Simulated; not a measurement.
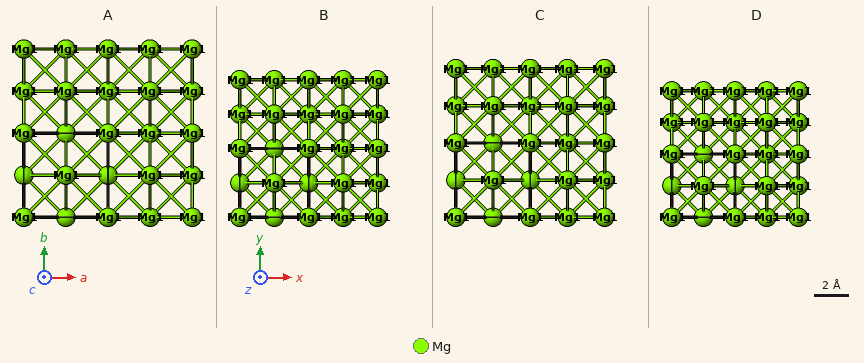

Crystalline Mg (Fm-3m): the cell is strained equally along x and y, with the atoms kept at their fractional coordinates. x, y and z are the Cartesian axes of the input. A ball-and-stick model of the conventional cell (4 times the calculation's cell), repeated 2 × 2 × 1 with one cell outlined, seen along the c axis. Lengths and directions refer to the drawn axes.

Method: DFT LDA, scalar-relativistic, plane waves, PAW. Settings: plane-wave cutoff 420 eV; k-point mesh 18 × 18 × 18; occupations gaussian; smearing width 0.15 eV; no spin polarisation. Energies (free energies at the smearing named) are counted from the cell as listed in its source, which wasn't relaxed.

Question: Order these geometries by energy, lowest first.

Answer: Lowest first: C (the strain 0.00, 0 meV/atom), B (the strain −0.075, 44 meV/atom), A (the strain 0.1312, 179 meV/atom), D (the strain −0.15, 304 meV/atom). Over the whole scan: the lowest computed point lies at the strain 0.00 (0 meV/atom). The end points stand at 304 meV/atom (−0.15) and 218 meV/atom (0.15). The unrelaxed reference is under a pressure of −1.3 GPa, which tilts the curve. The distortion takes the space group from Fm-3m to I4/mmm. At the strain −0.15 the cell of the drawing goes a 4.489 → 3.815 Å, b 4.489 → 3.815 Å.

Run times: 10 of the runs behind this (LDA single point) took 5.1 to 14 s of wall time each (median 8.1 s), on one thread (processor not recorded). Launch command: `dft run input.yaml --threads 1 --pin off --max-ram 1228MiB --backend cpu --events-out ev --progress --plain --runs-dir out`. The program was a development build.
